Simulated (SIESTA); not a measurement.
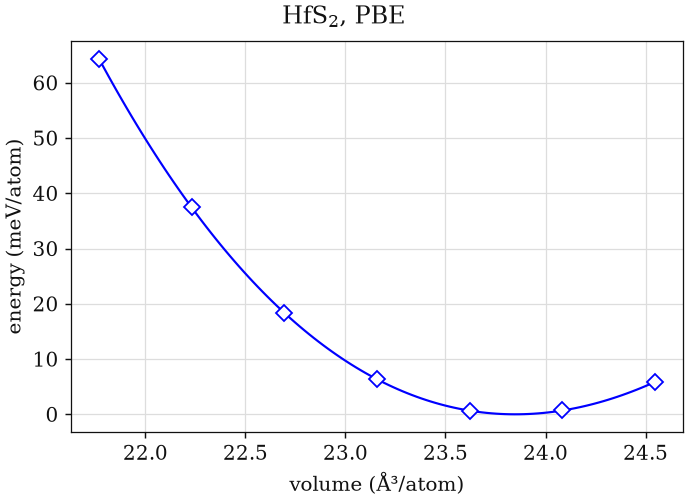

Plotted: energy against volume for HfS₂, space group P-3m1 (No. 164).

Starting cell:
```
CELL_PARAMETERS angstrom
3.63966 0.00000 0.00000
-1.81983 3.15204 0.00000
0.00000 0.00000 6.05556
ATOMIC_POSITIONS crystal
Hf 0.00000 0.00000 0.00000
S 0.33333 0.66667 0.23605
S 0.66667 0.33333 0.76395
```

Method: DFT in numerical atomic orbitals with pseudopotentials, no spin polarisation; energies at scaled volumes of the given cell, shape and fractions fixed, counted from the fit's minimum, third-order Birch-Murnaghan fit (SIESTA 5.4.2). Level: PBE.

k mesh 8×8×5; occupations Fermi–Dirac; smearing width 0.05 eV; potentials PseudoDojo 0.4 standard, converted to PSML; program settings basis DZ, mesh cutoff 800 Ry.

> What equilibrium volume and bulk modulus follow from the curve?

A third-order Birch–Murnaghan fit gives V0 = 23.85 Å³/atom, B0 = 96.5 GPa and B′ = 4.4.

Keep in mind: basis without polarisation orbitals; short basis over semicore shells; shape and atomic fractions are frozen while scaling, which makes layered, chain and framework solids too stiff.

The PBE equation of state behind this (3 atoms in its input) took 2.5 min of wall time on one thread of Arm Neoverse V2. The host was shared, so the time is rough.
